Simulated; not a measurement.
# Run report: Mo₁₈HS₃₆, geometry relaxation (part 1 of 6)

The run: geometry relaxation of Mo₁₈HS₃₆ (defect cell, 55 atoms in the cell). Method and program: DFT PBE, scalar-relativistic, plane waves, PAW, spin-polarised.

The structure derives from a Materials Project entry.

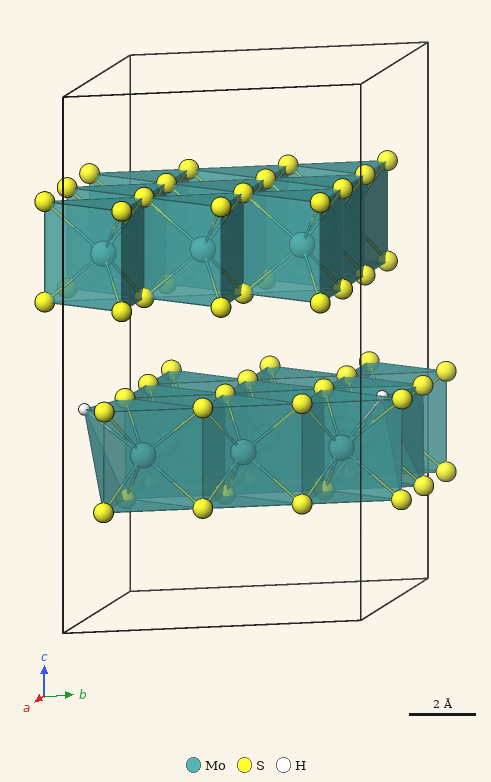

The input geometry (polyhedral view of the cell of the calculation, with the vacuum cut short, seen slightly off an axis; polyhedra are completed across the faces of the cell). An atom can appear more than once, as a periodic image.

**Results in brief**

| quantity | value |
| --- | --- |
| outcome | converged |
| electrons treated | 469 |
| free energy | −121745.0087 eV |
| Fermi energy | 4.378 eV |
| net moment of the cell | 1.00 μB |
| integrated absolute moment | 1.20 μB |
| final volume | 1712.92 Å³ |
| largest force (length of the vector) at the end | 0.021 eV/Å |
| hardware | 8 threads of Arm Neoverse V2, 24 GiB of memory available, shared host |
| wall time | 33 min (CPU time 4.3 h) |
| peak memory | 12 GiB |

**Input**
```yaml
crystal:
  lattice:
    - [9.553624, 0.0, 0.0]
    - [-4.776812, 8.273681, 0.0]
    - [0.0, 0.0, 21.670535]
  atoms:
    - { symbol: Mo, position: [0.222222, 0.111111, 0.14884] }
    - { symbol: Mo, position: [0.222222, 0.444444, 0.14884] }
    - { symbol: Mo, position: [0.222222, 0.777778, 0.14884] }
    - { symbol: Mo, position: [0.555556, 0.111111, 0.14884] }
    - { symbol: Mo, position: [0.555556, 0.444444, 0.14884] }
    - { symbol: Mo, position: [0.555556, 0.777778, 0.14884] }
    - { symbol: Mo, position: [0.888889, 0.111111, 0.14884] }
    - { symbol: Mo, position: [0.888889, 0.444444, 0.14884] }
    - { symbol: Mo, position: [0.888889, 0.777778, 0.14884] }
    - { symbol: Mo, position: [0.111111, 0.222222, 0.85116] }
    - { symbol: Mo, position: [0.111111, 0.555556, 0.85116] }
    - { symbol: Mo, position: [0.111111, 0.888889, 0.85116] }
    - { symbol: Mo, position: [0.444444, 0.222222, 0.85116] }
    - { symbol: Mo, position: [0.444444, 0.555556, 0.85116] }
    - { symbol: Mo, position: [0.4394133615, 0.8876000221, 0.8494833515] }
    - { symbol: Mo, position: [0.7817031924, 0.2196592443, 0.8531171627] }
    - { symbol: Mo, position: [0.777778, 0.555556, 0.85116] }
    - { symbol: Mo, position: [0.7715928348, 0.8835297093, 0.8510940259] }
    - { symbol: S, position: [0.111111, 0.222222, 0.220375] }
    - { symbol: S, position: [0.111111, 0.555556, 0.220375] }
    - { symbol: S, position: [0.111111, 0.888889, 0.220375] }
    - { symbol: S, position: [0.444444, 0.222222, 0.220375] }
    - { symbol: S, position: [0.444444, 0.555556, 0.220375] }
    - { symbol: S, position: [0.444444, 0.888889, 0.220375] }
    - { symbol: S, position: [0.777778, 0.222222, 0.220375] }
    - { symbol: S, position: [0.777778, 0.555556, 0.220375] }
    - { symbol: S, position: [0.777778, 0.888889, 0.220375] }
    - { symbol: S, position: [0.222222, 0.111111, 0.922749] }
    - { symbol: S, position: [0.222222, 0.444444, 0.922749] }
    - { symbol: S, position: [0.222222, 0.777778, 0.922749] }
    - { symbol: S, position: [0.5620829469, 0.1096415427, 0.9231579865], spin: 0.5 }
    - { symbol: S, position: [0.555556, 0.444444, 0.922749] }
    - { symbol: S, position: [0.5550201615, 0.7758525461, 0.9240980818], spin: 0.5 }
    - { symbol: S, position: [0.8845572866, 0.1123438692, 0.922833578], spin: 0.5 }
    - { symbol: S, position: [0.888889, 0.444444, 0.922749] }
    - { symbol: S, position: [0.888889, 0.777778, 0.922749] }
    - { symbol: S, position: [0.111111, 0.222222, 0.077251] }
    - { symbol: S, position: [0.111111, 0.555556, 0.077251] }
    - { symbol: S, position: [0.111111, 0.888889, 0.077251] }
    - { symbol: S, position: [0.444444, 0.222222, 0.077251] }
    - { symbol: S, position: [0.444444, 0.555556, 0.077251] }
    - { symbol: S, position: [0.444444, 0.888889, 0.077251] }
    - { symbol: S, position: [0.777778, 0.222222, 0.077251] }
    - { symbol: S, position: [0.777778, 0.555556, 0.077251] }
    - { symbol: S, position: [0.777778, 0.888889, 0.077251] }
    - { symbol: S, position: [0.222222, 0.111111, 0.779625] }
    - { symbol: S, position: [0.222222, 0.444444, 0.779625] }
    - { symbol: S, position: [0.222222, 0.777778, 0.779625] }
    - { symbol: S, position: [0.555556, 0.111111, 0.779625] }
    - { symbol: S, position: [0.555556, 0.444444, 0.779625] }
    - { symbol: S, position: [0.555556, 0.777778, 0.779625] }
    - { symbol: S, position: [0.888889, 0.111111, 0.779625] }
    - { symbol: S, position: [0.888889, 0.444444, 0.779625] }
    - { symbol: S, position: [0.888889, 0.777778, 0.779625] }
    - { symbol: H, position: [0.6680842608, -0.0028998347, 0.9158064738], spin: 0.5 }
magnetization:
  spin_polarized: true
basis:
  ecutwfc: 420
  fft_grid_basis: typed
kpoints:
  mp_grid: { grid: [3, 3, 1] }
hamiltonian:
  xc: pbe
  pseudopotentials: { kind: paw }
scf:
  occupations: { method: gaussian, width: 0.05 }
output:
  forces: true
  stress: false
  eigenvalues: false
  bader: false
  write_density: false
  volumetric_format: npy
  populations: true
relax:
  adjacent_minimum: "off"
  max_steps: 30
  f_tol: 0.05
```

Launch command:
```bash
dft run input.yaml --threads 8 --pin off --max-ram 16384MiB --backend cpu --events-out ev --progress --plain --runs-dir out
```

**The program's output**
```
settings of this run that can trade accuracy for cost: output.eigenvalues: false. Do not mix this run's numbers with those of runs without the same settings; the input reference describes each key
Engine: dft, aarch64-unknown-linux-gnu
Pseudopotentials: kind: paw
Pseudopotential: Mo, paw, valence charge 14, recommended cutoff 420 eV (normal), Mo.paw
Pseudopotential: S, paw, valence charge 6, recommended cutoff 420 eV (normal), S.paw
Pseudopotential: H, paw, valence charge 1, recommended cutoff 420 eV (normal), H.paw
Functional definition: PBE
  parameter kappa = 0.804
  parameter beta = 0.06672455060314922
  exchange = pbe_x(kappa = kappa, mu = beta*pi^2/3)
  correlation = pbe_c(beta = beta)
Crystal: 55 atoms, lattice volume = 1712.918 Å³
Basis set: ecut = 420 eV, 33385 PW (Γ), exchange–correlation on 128×128×300 points (8 copies of the dense FFT grid, shifted against one another)
Bands: 291, of which v1, the nominal top of the filled ones, is band 235 counted from 1 (234 counted from 0)
Symmetry: 1 space group operations
Space group: P1 (ITA 1), of the structure as read, at distance tolerance 1.2e-4 Å
Magnetic group: BNS 1.1 (UNI 1), of the structure as read, at distance tolerance 1.2e-4 Å
k-points: 5 of 9 (time reversal used)
Non-local potential: Mo, projectors of the file, l = 0: 3, l = 1: 2, l = 2: 2, l = 3: 1
Non-local potential: S, projectors of the file, l = 0: 2, l = 1: 2, l = 2: 2
Non-local potential: H, projectors of the file, l = 0: 2, l = 1: 1
PAW form: soft (Blöchl's): semilocal exchange-correlation on the pseudo side does not see the compensation charge
PAW one-centre angular grid: Mo, 590 points (default); XC on 64 Gauss nodes
PAW one-centre angular grid: S, 110 points (default); XC on 64 Gauss nodes
PAW one-centre angular grid: H, 110 points (default); XC on 64 Gauss nodes
Starting moments: Σ|m| = 2 μB on 4 of 55 sites
Initial wavefunctions: pseudopotential atomic-orbital guess
Functional: x = pbe(κ = 0.804, μ = 0.2195149727645171), c = pbe(β = 0.06672455060314922)
SCF iter   1: F=—  HF=-121766.091865 eV  |F-HF|=—  |Δ(HF+E_count)|=         —  Δρ=3.32e-2 (↑3.26e-2 ↓3.32e-2)  dr2=1.13e2  dr2_m=1.16e-1  M=0.915 μB ∫|m|=1.058 μB  β_m=0.30  ethr=3.10e-3  ⟨swp⟩=7.5  Hψ=13449  notcnv=0
Mixer restart at iter 1: flushing history
preconditioner: auto → Resta (q_TF=auto, 2.199 Å⁻¹)  ε∞=4.6  [insulator: Δε(μ)=0.063 eV  Ē_g=8.581 eV  σ=0.050 eV  W_gap=0.54  n_scr=332 (ndim 8)  ℏωp=16.2 eV  f_vac=0.404  D(μ)=3.78/eV (n_scr^D=4)  ε∞_Penn≈4.6  vacuum switching on, ρ_ref=5.3e-3 e/Å³]
spin=Collinear: Resta preconditioning applied to the charge; magnetization (m = ρ↑ − ρ↓) channel mixes plain (no charge-response kernel on spin).
SCF iter   2: F=—  HF=-121746.280607 eV  |F-HF|=—  |Δ(HF+E_count)|=    1.98e1  Δρ=1.39e-2 (↑1.38e-2 ↓1.39e-2)  dr2=1.45e1  dr2_m=1.01e-1  M=0.450 μB ∫|m|=0.607 μB  β_m=0.35  ethr=3.10e-3  ⟨swp⟩=3.0  Hψ=5831  notcnv=0  defer=399
preconditioner: auto → LDOS  [metal: Δε(μ)=0.007 eV  Ē_g=7.957 eV  σ=0.050 eV  W_gap=0.08  n_scr=332 (ndim 8)  ℏωp=16.2 eV  f_vac=0.406  D(μ)=12.76/eV (n_scr^D=50)]
spin=Collinear: LDOS preconditioning applied to the charge; magnetization (m = ρ↑ − ρ↓) channel mixes plain (no charge-response kernel on spin).
SCF iter   3: F=—  HF=-121743.383155 eV  |F-HF|=—  |Δ(HF+E_count)|=    2.90e0  Δρ=7.38e-3 (↑7.22e-3 ↓7.38e-3)  dr2=3.29e0  dr2_m=4.15e-2  M=0.596 μB ∫|m|=0.670 μB  β_m=0.39  ethr=3.10e-3  ⟨swp⟩=2.1  Hψ=4696  notcnv=0  defer=456
SCF iter   4: F=—  HF=-121743.454752 eV  |F-HF|=—  |Δ(HF+E_count)|=   7.16e-2  Δρ=4.12e-3 (↑4.12e-3 ↓4.01e-3)  dr2=2.02e0  dr2_m=1.71e-2  M=0.547 μB ∫|m|=0.598 μB  β_m=0.38  ethr=7.01e-4  ⟨swp⟩=2.7  Hψ=4348  notcnv=0  defer=456
SCF iter   5: F=—  HF=-121743.352564 eV  |F-HF|=—  |Δ(HF+E_count)|=   1.02e-1  Δρ=2.34e-3 (↑2.34e-3 ↓2.23e-3)  dr2=4.80e-1  dr2_m=8.57e-3  M=0.564 μB ∫|m|=0.605 μB  β_m=0.40  ethr=4.31e-4  ⟨swp⟩=3.0  Hψ=4104  notcnv=0  defer=439
SCF iter   6: F=—  HF=-121743.362190 eV  |F-HF|=—  |Δ(HF+E_count)|=   9.63e-3  Δρ=1.16e-3 (↑1.16e-3 ↓1.00e-3)  dr2=9.97e-2  dr2_m=2.67e-3  M=0.560 μB ∫|m|=0.597 μB  β_m=0.37  ethr=1.02e-4  ⟨swp⟩=2.0  Hψ=4292  notcnv=0  defer=439
SCF iter   7: F=—  HF=-121743.366696 eV  |F-HF|=—  |Δ(HF+E_count)|=         —  Δρ=6.55e-4 (↑6.55e-4 ↓4.38e-4)  dr2=2.36e-2  dr2_m=1.04e-3  M=0.542 μB ∫|m|=0.585 μB  β_m=0.37  ethr=2.13e-5  ⟨swp⟩=2.0  Hψ=4024  notcnv=0  defer=439
SCF iter   8: F=—  HF=-121743.367700 eV  |F-HF|=—  |Δ(HF+E_count)|=   1.00e-3  Δρ=5.36e-4 (↑5.36e-4 ↓3.44e-4)  dr2=1.63e-2  dr2_m=4.18e-4  M=0.534 μB ∫|m|=0.581 μB  β_m=0.67  ethr=5.03e-6  ⟨swp⟩=2.0  Hψ=4127  notcnv=0  defer=439
SCF iter   9: F=—  HF=-121743.367812 eV  |F-HF|=—  |Δ(HF+E_count)|=   1.13e-4  Δρ=3.69e-4 (↑3.69e-4 ↓3.22e-4)  dr2=1.38e-2  dr2_m=3.30e-5  M=0.535 μB ∫|m|=0.588 μB  β_m=0.62  ethr=3.47e-6  ⟨swp⟩=1.9  Hψ=3780  notcnv=0  defer=439
SCF iter  10: F=—  HF=-121743.366433 eV  |F-HF|=—  |Δ(HF+E_count)|=   1.38e-3  Δρ=2.78e-4 (↑2.07e-4 ↓2.78e-4)  dr2=5.63e-3  dr2_m=4.47e-5  M=0.544 μB ∫|m|=0.603 μB  β_m=0.72  ethr=2.95e-6  ⟨swp⟩=2.0  Hψ=3997  notcnv=0  defer=439
SCF iter  11: F=—  HF=-121743.366137 eV  |F-HF|=—  |Δ(HF+E_count)|=   2.95e-4  Δρ=1.93e-4 (↑1.32e-4 ↓1.93e-4)  dr2=2.73e-3  dr2_m=4.73e-5  M=0.565 μB ∫|m|=0.626 μB  β_m=0.71  ethr=1.20e-6  ⟨swp⟩=2.0  Hψ=4158  notcnv=0  defer=439
SCF iter  12: F=—  HF=-121743.366224 eV  |F-HF|=—  |Δ(HF+E_count)|=   8.71e-5  Δρ=1.40e-4 (↑1.14e-4 ↓1.40e-4)  dr2=1.85e-3  dr2_m=2.12e-5  M=0.577 μB ∫|m|=0.639 μB  β_m=0.58  ethr=5.83e-7  ⟨swp⟩=2.0  Hψ=4393  notcnv=0  defer=439
SCF iter  13: F=—  HF=-121743.366069 eV  |F-HF|=—  |Δ(HF+E_count)|=   1.55e-4  Δρ=5.91e-5 (↑5.91e-5 ↓5.73e-5)  dr2=3.71e-4  dr2_m=7.01e-6  M=0.594 μB ∫|m|=0.657 μB  β_m=0.59  ethr=3.95e-7  ⟨swp⟩=2.1  Hψ=4499  notcnv=0  defer=439
SCF iter  14: F=—  HF=-121743.366093 eV  |F-HF|=—  |Δ(HF+E_count)|=   2.38e-5  Δρ=3.43e-5 (↑3.43e-5 ↓3.22e-5)  dr2=1.67e-4  dr2_m=1.68e-6  M=0.599 μB ∫|m|=0.663 μB  β_m=0.53  ethr=7.90e-8  ⟨swp⟩=2.4  Hψ=4670  notcnv=0  defer=439
SCF iter  15: F=—  HF=-121743.366095 eV  |F-HF|=—  |Δ(HF+E_count)|=   1.57e-6  Δρ=1.71e-5 (↑1.71e-5 ↓1.54e-5)  dr2=4.46e-5  dr2_m=6.82e-7  M=0.600 μB ∫|m|=0.664 μB  β_m=0.45  ethr=1.33e-8  ⟨swp⟩=2.6  Hψ=9722  notcnv=0
SCF iter  16: F=—  HF=-121743.366094 eV  |F-HF|=—  |Δ(HF+E_count)|=   3.52e-7  Δρ=1.03e-5 (↑1.03e-5 ↓8.20e-6)  dr2=6.97e-6  dr2_m=6.33e-7  M=0.600 μB ∫|m|=0.665 μB  β_m=0.47  ethr=9.51e-9  ⟨swp⟩=3.0  Hψ=6365  notcnv=0
SCF iter  17: F=-121743.366095 eV  HF=-121743.366095 eV  |F-HF|=3.95e-8  |Δ(HF+E_count)|=   1.05e-6  Δρ=5.81e-6 (↑5.64e-6 ↓5.81e-6)  dr2=1.77e-6  dr2_m=2.24e-7  M=0.600 μB ∫|m|=0.665 μB  ethr=1.49e-9  ⟨swp⟩=2.5  Hψ=4630  notcnv=0
SCF 1 converged in 17 iterations: F = -121743.366095 eV  dr2 = 1.77e-6
  greatest PAW one-centre occupation: 0.998 electrons in one spin orbital (limit 2), on the Mo atom at site 15 (counted from 0), in its partial waves of l = 0
relax step   1: F+E_penalty+E_count = -121743.36609534 eV  Δ(F+E_penalty+E_count) = +0.000e0 eV  max|allowed force component| = 2.138e0 eV/Å  Δτ_max = 0.0000 Å  (17 SCF iters, dr2 threshold 6.25e-5 eV, accepted)
Initial density: handed on by an earlier stage of this run
Starting moments: Σ|m| = 2 μB on 4 of 55 sites; this step starts from the density that it was given
Initial wavefunctions: those handed on with the density
iter 1 solved again at ethr=4.60e-4 eV; its pass at ethr=3.10e-3 eV (dr2=2.16e0 eV) is discarded
SCF iter   1: F=—  HF=-121744.106791 eV  |F-HF|=—  |Δ(HF+E_count)|=         —  Δρ=6.53e-3 (↑6.45e-3 ↓6.53e-3)  dr2=2.15e0  dr2_m=5.44e-3  M=0.782 μB ∫|m|=0.846 μB  β_m=0.30  ethr=4.60e-4  ⟨swp⟩=1.8  Hψ=10943  notcnv=0  defer=434
preconditioner: auto → LDOS  [metal: Δε(μ)=0.051 eV  Ē_g=7.699 eV  σ=0.050 eV  W_gap=0.49  n_scr=332 (ndim 8)  ℏωp=16.2 eV  f_vac=0.405  D(μ)=10.72/eV (n_scr^D=36)]
spin=Collinear: LDOS preconditioning applied to the charge; magnetization (m = ρ↑ − ρ↓) channel mixes plain (no charge-response kernel on spin).
SCF iter   2: F=—  HF=-121743.823596 eV  |F-HF|=—  |Δ(HF+E_count)|=   2.83e-1  Δρ=4.14e-3 (↑4.10e-3 ↓4.14e-3)  dr2=7.55e-1  dr2_m=3.74e-3  M=0.833 μB ∫|m|=0.895 μB  β_m=0.42  ethr=4.59e-4  ⟨swp⟩=2.0  Hψ=3988  notcnv=0  defer=435
SCF iter   3: F=—  HF=-121743.838779 eV  |F-HF|=—  |Δ(HF+E_count)|=   1.52e-2  Δρ=2.82e-3 (↑2.81e-3 ↓2.82e-3)  dr2=1.10e0  dr2_m=1.98e-3  M=0.880 μB ∫|m|=0.944 μB  β_m=0.38  ethr=1.61e-4  ⟨swp⟩=2.7  Hψ=4508  notcnv=0  defer=435
SCF iter   4: F=—  HF=-121743.742544 eV  |F-HF|=—  |Δ(HF+E_count)|=   9.62e-2  Δρ=9.27e-4 (↑9.27e-4 ↓9.05e-4)  dr2=2.92e-2  dr2_m=8.79e-4  M=0.915 μB ∫|m|=0.986 μB  β_m=0.46  ethr=1.61e-4  ⟨swp⟩=2.0  Hψ=4008  notcnv=0  defer=435
SCF iter   5: F=—  HF=-121743.744995 eV  |F-HF|=—  |Δ(HF+E_count)|=   2.45e-3  Δρ=3.40e-4 (↑3.40e-4 ↓2.90e-4)  dr2=6.43e-3  dr2_m=2.99e-4  M=0.940 μB ∫|m|=1.020 μB  β_m=0.45  ethr=6.23e-6  ⟨swp⟩=2.1  Hψ=4687  notcnv=0  defer=434
SCF iter   6: F=—  HF=-121743.745170 eV  |F-HF|=—  |Δ(HF+E_count)|=   1.75e-4  Δρ=1.71e-4 (↑1.71e-4 ↓1.22e-4)  dr2=1.57e-3  dr2_m=1.34e-4  M=0.950 μB ∫|m|=1.036 μB  β_m=0.54  ethr=1.37e-6  ⟨swp⟩=2.0  Hψ=4282  notcnv=0  defer=434
SCF iter   7: F=—  HF=-121743.745276 eV  |F-HF|=—  |Δ(HF+E_count)|=   1.05e-4  Δρ=9.72e-5 (↑9.72e-5 ↓6.79e-5)  dr2=5.63e-4  dr2_m=4.70e-5  M=0.956 μB ∫|m|=1.049 μB  β_m=0.65  ethr=3.34e-7  ⟨swp⟩=2.0  Hψ=4400  notcnv=0  defer=434
SCF iter   8: F=—  HF=-121743.745286 eV  |F-HF|=—  |Δ(HF+E_count)|=   1.04e-5  Δρ=4.51e-5 (↑4.51e-5 ↓3.79e-5)  dr2=3.10e-4  dr2_m=5.54e-6  M=0.962 μB ∫|m|=1.061 μB  β_m=0.69  ethr=1.20e-7  ⟨swp⟩=2.5  Hψ=4472  notcnv=0  defer=425
SCF iter   9: F=—  HF=-121743.745262 eV  |F-HF|=—  |Δ(HF+E_count)|=   2.41e-5  Δρ=2.03e-5 (↑1.45e-5 ↓2.03e-5)  dr2=1.07e-4  dr2_m=9.37e-7  M=0.965 μB ∫|m|=1.068 μB  β_m=0.71  ethr=6.62e-8  ⟨swp⟩=2.1  Hψ=4276  notcnv=0  defer=421
iter 10 did not close the SCF: its close was put off for a magnetic moment that had not settled (scf_convergence_deferred on its scf_iter line)
SCF iter  10: F=-121743.745209 eV  HF=-121743.745256 eV  |F-HF|=4.73e-5  |Δ(HF+E_count)|=   5.72e-6  Δρ=1.30e-5 (↑1.18e-5 ↓1.30e-5)  dr2=5.15e-5  dr2_m=7.70e-7  M=0.965 μB ∫|m|=1.069 μB  β_m=0.65  ethr=2.13e-8  ⟨swp⟩=2.0  Hψ=8872  notcnv=0
SCF iter  11: F=-121743.745227 eV  HF=-121743.745253 eV  |F-HF|=2.60e-5  |Δ(HF+E_count)|=   3.47e-6  Δρ=8.62e-6 (↑8.01e-6 ↓8.62e-6)  dr2=2.77e-5  dr2_m=2.88e-7  M=0.965 μB ∫|m|=1.069 μB  ethr=1.10e-8  ⟨swp⟩=1.1  Hψ=7287  notcnv=0
SCF 2 converged in 11 iterations: F = -121743.745227 eV  dr2 = 2.77e-5
  greatest PAW one-centre occupation: 0.998 electrons in one spin orbital (limit 2), on the Mo atom at site 9 (counted from 0), in its partial waves of l = 0
relax step   2: F+E_penalty+E_count = -121743.74522664 eV  Δ(F+E_penalty+E_count) = -3.791e-1 eV  max|allowed force component| = 4.602e-1 eV/Å  Δτ_max = 0.1935 Å  (11 SCF iters, dr2 threshold 1.00e-4 eV, accepted)
[... from here on the SCF iterations and repeated set-up lines of each step are left out, up to the last step ...]
SCF 3 converged in 11 iterations: F = -121743.961611 eV  dr2 = 6.72e-8
relax step   3: F+E_penalty+E_count = -121743.96161058 eV  Δ(F+E_penalty+E_count) = -2.164e-1 eV  max|allowed force component| = 8.880e-1 eV/Å  Δτ_max = 0.1954 Å  (11 SCF iters, dr2 threshold 1.32e-5 eV, accepted)
SCF 4 converged in 9 iterations: F = -121744.189114 eV  dr2 = 8.81e-7
relax step   4: F+E_penalty+E_count = -121744.18911408 eV  Δ(F+E_penalty+E_count) = -2.275e-1 eV  max|allowed force component| = 8.600e-1 eV/Å  Δτ_max = 0.1951 Å  (9 SCF iters, dr2 threshold 4.93e-5 eV, accepted)
SCF 5 converged in 8 iterations: F = -121744.388497 eV  dr2 = 2.99e-6
relax step   5: F+E_penalty+E_count = -121744.38849749 eV  Δ(F+E_penalty+E_count) = -1.994e-1 eV  max|allowed force component| = 6.377e-1 eV/Å  Δτ_max = 0.1951 Å  (8 SCF iters, dr2 threshold 1.00e-4 eV, accepted)
SCF 6 converged in 8 iterations: F = -121744.509360 eV  dr2 = 2.21e-5
relax step   6: F+E_penalty+E_count = -121744.50936004 eV  Δ(F+E_penalty+E_count) = -1.209e-1 eV  max|allowed force component| = 2.587e-1 eV/Å  Δτ_max = 0.2000 Å  (8 SCF iters, dr2 threshold 1.00e-4 eV, accepted)
SCF 7 converged in 16 iterations: F = -121744.576504 eV  dr2 = 3.14e-7
relax step   7: F+E_penalty+E_count = -121744.57650360 eV  Δ(F+E_penalty+E_count) = -6.714e-2 eV  max|allowed force component| = 3.753e-1 eV/Å  Δτ_max = 0.1959 Å  (16 SCF iters, dr2 threshold 1.10e-5 eV, accepted)
SCF 8 converged in 9 iterations: F = -121744.714164 eV  dr2 = 6.73e-6
relax step   8: F+E_penalty+E_count = -121744.71416446 eV  Δ(F+E_penalty+E_count) = -1.377e-1 eV  max|allowed force component| = 7.213e-1 eV/Å  Δτ_max = 0.1948 Å  (9 SCF iters, dr2 threshold 2.32e-5 eV, accepted)
SCF 9 converged in 8 iterations: F = -121744.898625 eV  dr2 = 5.95e-6
relax step   9: F+E_penalty+E_count = -121744.89862499 eV  Δ(F+E_penalty+E_count) = -1.845e-1 eV  max|allowed force component| = 4.940e-1 eV/Å  Δτ_max = 0.1945 Å  (8 SCF iters, dr2 threshold 1.00e-4 eV, accepted)
SCF 10 converged in 8 iterations: F = -121744.896853 eV  dr2 = 1.09e-5
relax step  10: F+E_penalty+E_count = -121744.89685260 eV  Δ(F+E_penalty+E_count) = +1.772e-3 eV  max|allowed force component| = 1.353e0 eV/Å  Δτ_max = 0.1951 Å  (8 SCF iters, dr2 threshold 1.00e-4 eV, rejected (line search))
SCF 11 converged in 12 iterations: F = -121744.965663 eV  dr2 = 5.73e-8
```
